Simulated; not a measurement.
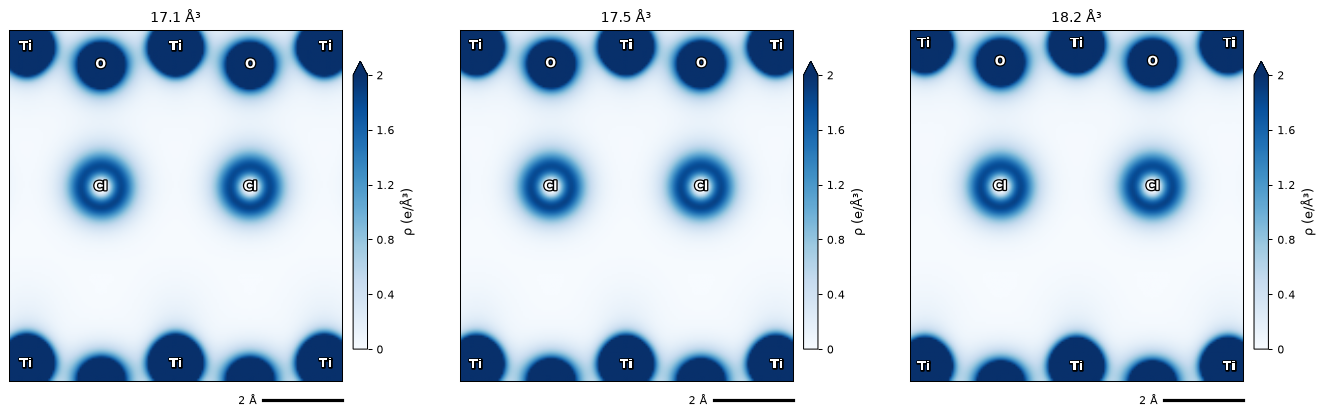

TiClO. The valence electron density of cells scaled evenly to different volumes (given per atom above each panel), on the (100) plane of each (indices in the axes of the cell below), at one length scale and on one colour scale.

Level of theory: Kohn-Sham DFT of a periodic cell, BLYP with D3(BJ), built-in PAW.

Core electrons are frozen (PAW), and the valence fields are smoothed inside the atomic spheres.

The largest cell:

```
Ti Cl O
1.0
     3.44629    0.00000    0.00000
     0.00000    3.86433    0.00000
     0.00000    0.00000    8.18749
Ti Cl O
2 2 2
Direct
  0.50000 0.00000 0.87800
  0.00000 0.50000 0.12200
  0.00000 0.00000 0.68000
  0.50000 0.50000 0.32000
  0.00000 0.00000 0.06500
  0.50000 0.50000 0.93500
```

| volume (Å³/atom) | Ti–O contact in the plane (Å) | ρ at its midpoint (e/Å³) | pressure (GPa) | 
| --- | --- | --- | --- |
| 17.14 | 1.949 | 0.690 | 0.5 | 
| 17.49 | 1.962 | 0.674 | −1.6 | 
| 17.83 | 1.975 | ? | ? | 
| 18.17 | 1.988 | 0.635 | −5.2 | 

Question: Estimate the missing row, and compare with the calculation.

Answer: Over the known rows ln ρ falls by 2.15 per Å of Ti–O distance (a least-squares line), which gives 0.654 e/Å³ at 1.975 Å; the calculation gives 0.654 e/Å³. For the pressure, a straight line in volume between the neighbouring rows gives −3.4 GPa; the calculation gives −3.5.

Timing: 4 timed runs behind this (BLYP+D3(BJ) single point; inputs of 6 atoms) took 6.2 to 6.7 s of wall time each, on 2 threads of Arm Neoverse V2. Launch command: `dft run input.yaml --threads 2 --pin off --max-ram 5120MiB --backend cpu --events-out ev --progress --plain --runs-dir out`. The hosts were shared, and the program was a development build.
